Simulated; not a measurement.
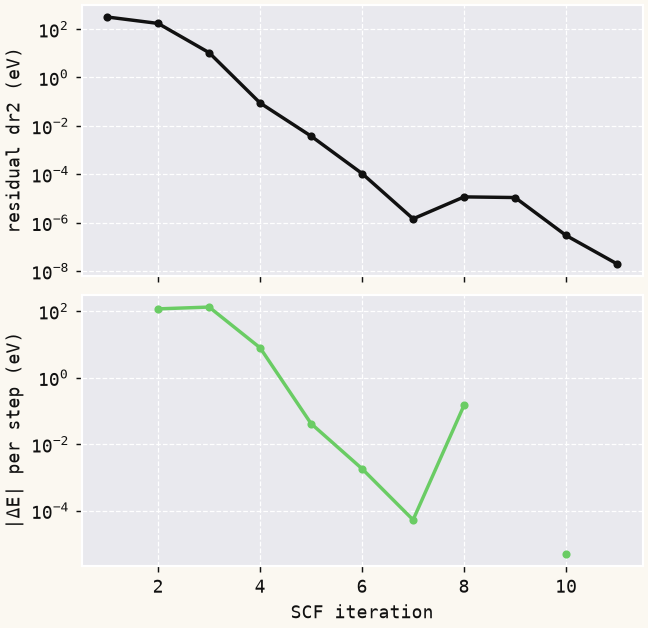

The plot shows the SCF iterations of a calculation: density residual dr2, step-to-step change of the Harris–Foulkes energy. Energy differences below 3 × 10⁻⁶ eV aren't drawn. The starting density is a sum of atomic densities corrected by a trained network.

ZrSi (4 atoms in the cell), run with an electronic-structure code.

```
crystal:
  lattice:
    - [1.8651517341, -4.9405437878, 0.0]
    - [1.8651517341, 4.9405437878, 0.0]
    - [0.0, 0.0, 3.7417016844]
  atoms:
    - { symbol: Zr, position: [0.3547543307, 0.6452456693, 0.75] }
    - { symbol: Zr, position: [0.6452456693, 0.3547543307, 0.25] }
    - { symbol: Si, position: [0.0785813075, 0.9214186925, 0.75] }
    - { symbol: Si, position: [0.9214186925, 0.0785813075, 0.25] }
basis:
  ecutwfc: 30
kpoints:
  mp_grid: { grid: [16, 16, 14] }
hamiltonian:
  xc: pbesol
scf:
  occupations: { method: gaussian, width: 0.15 }
  max_iter: 50
output:
  forces: true
  eigenvalues: true
  stress: true
```

Command:
```bash
dft run input.yaml --threads 1 --pin off --max-ram 2560MiB --backend cpu --events-out ev --progress --plain --runs-dir out
```

**How did this run end?**

The run converged; it took 11 iterations. The residual comes down, with one marked jump up, by a factor of about 8, at step 8. From the first spectrum the program read the system as a metal and chose the Kerker preconditioner.

**Is anything amiss with this input?**

The input holds a fault (a cutoff far too low). The SCF closed all the same, which doesn't make the results meaningful for the real system.

Time and hardware: the run behind this (4 atoms in its input) took 6 s of wall time on one thread of Arm Neoverse V1, with a peak memory of 0.35 GiB. The host was shared with other jobs. The program was a development build.
